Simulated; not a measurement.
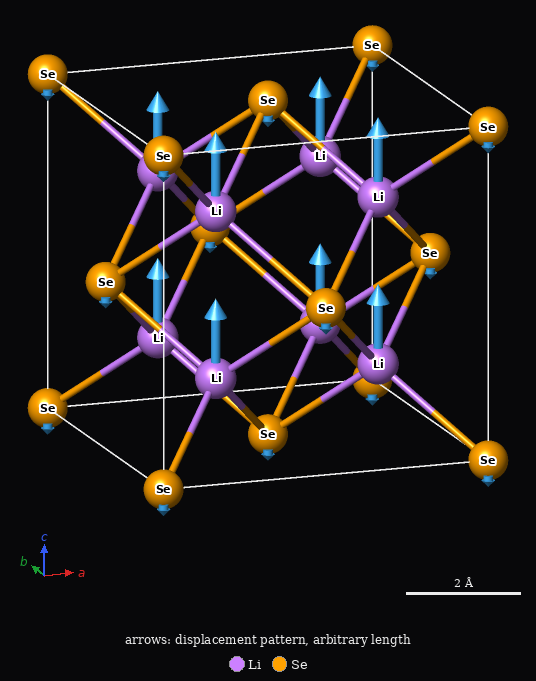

The lowest optical mode of solid Li$_{2}$Se relaxed at −1 GPa, space group Fm-3m (No. 225), at the zone centre. The blue arrows are the displacements of the atoms (eigenvector over the root of the mass), of arbitrary overall length and sign. Style: ball-and-stick. Shown: the conventional cell (4 times the calculation's cell), slightly off an axis. Lengths and directions refer to the drawn axes.

All numbers below come from DFT PBE, scalar-relativistic, plane waves, PAW.

Input file:
```yaml
crystal:
  lattice:
    - [0.0, 3.0347256483, 3.0347256483]
    - [3.0347256483, 0.0, 3.0347256483]
    - [3.0347256483, 3.0347256483, 0.0]
  atoms:
    - { symbol: Li, position: [0.25, 0.25, 0.25] }
    - { symbol: Li, position: [0.75, 0.75, 0.75] }
    - { symbol: Se, position: [0.0, 0.0, 0.0] }
basis:
  ecutwfc: 420
kpoints:
  mp_grid: { grid: [8, 8, 8] }
hamiltonian:
  xc: pbe
scf:
  occupations: { method: fixed }
output:
  eigenvalues: true
phonons:
  method: dfpt
  dielectric: true
  rigid_motions: translations
  eigenvectors: true
```

Command:
```bash
dft run input.yaml --threads 1 --pin off --max-ram 1228MiB --backend cpu --events-out ev --progress --plain --runs-dir out
```

Frequencies are those without the non-analytic (LO–TO) term.

Is the structure stable against all modes at this point?

Answer. Yes: this softest mode has a real frequency, and so have all others here. That speaks for this wave vector alone: the rest of the zone isn't judged here. This is the T₁u mode (triply degenerate; one member of the set is drawn) at 7.66 THz, the lowest optical level, infrared-active by symmetry. The Li sublattice moves against the Se sublattice, along c; the kinetic energy is shared as Li 85 %, Se 15 %. Its infrared intensity is 22 (D/Å)²/amu for the set. The value is the transverse one; the longitudinal partner lies at 362 cm⁻¹.

Timing: the PBE phonon run behind this took 1.8 min of wall time on one thread (processor not recorded). The program was a development build.
